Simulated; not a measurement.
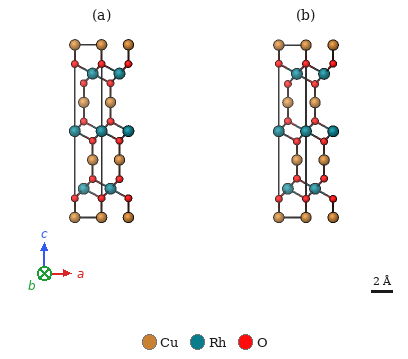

The structure of a crystal of CuRhO₂ (set up in R-3m) (coarse preliminary run) before (left) and after (right) a relaxation, at one scale.

Style: ball-and-stick. Shown: the conventional cell (3 times the calculation's cell), repeated 2 × 1 × 1 with one cell outlined, along the b axis. Lengths and directions refer to the drawn axes.

Method: DFT PBE, scalar-relativistic, plane waves, PAW.

Input
```yaml
crystal:
  lattice:
    - [1.5375004078, 0.8876762743, 5.72167]
    - [-1.5375004078, 0.8876762743, 5.72167]
    - [0.0, -1.7753525486, 5.72167]
  atoms:
    - { symbol: Cu, position: [0.0, 0.0, 0.0] }
    - { symbol: Rh, position: [0.5, 0.5, 0.5] }
    - { symbol: O, position: [0.111, 0.111, 0.111] }
    - { symbol: O, position: [0.889, 0.889, 0.889] }
basis:
  ecutwfc: 420
kpoints:
  mp_grid: { grid: [9, 9, 9] }
hamiltonian:
  xc: pbe
scf:
  occupations: { method: gaussian, width: 0.1 }
output:
  forces: true
  stress: true
  eigenvalues: true
relax:
  adjacent_minimum: "off"
  f_tol: 0.05
  max_steps: 80
  cell: { stress_tol: 0.5 }
```

Command:
```bash
dft run input.yaml --threads 1 --pin off --max-ram 2560MiB --backend cpu --events-out ev --progress --plain --runs-dir out
```

### What changed between the two?

After 3 accepted moves (4 points after the start) the energy has fallen by 0.121 eV per cell of the calculation. The largest force component goes from 1.5 to 0.00045 eV/Å. The pressure goes from 6.72 to 0.15 GPa. The SCF was repeated once at an unchanged geometry on a basis and grid sized afresh for the cell, which shifted the energy by 5.5 meV per cell of the calculation at most. The largest moves relative to the cell, 0.055 Å, are those of O3 and O4. O4 goes along +c. Cu and Rh stay in place. The drawn cell changes as follows: a = b 3.075 → 3.119 Å (+1.4 %), c 17.165 → 17.132 Å (−0.2 %); the volume changes by +2.7 %. Among the contacts that change: Cu1–O3 1.905 → 1.847 Å, Rh2–O3 2.016 → 2.064 Å. The space group stays R-3m (No. 166). Cost: 22 s on 1 thread of Intel(R) Xeon(R) Platinum 8559C (Emerald Rapids), with other jobs on the host, peak memory 0.49 GiB.
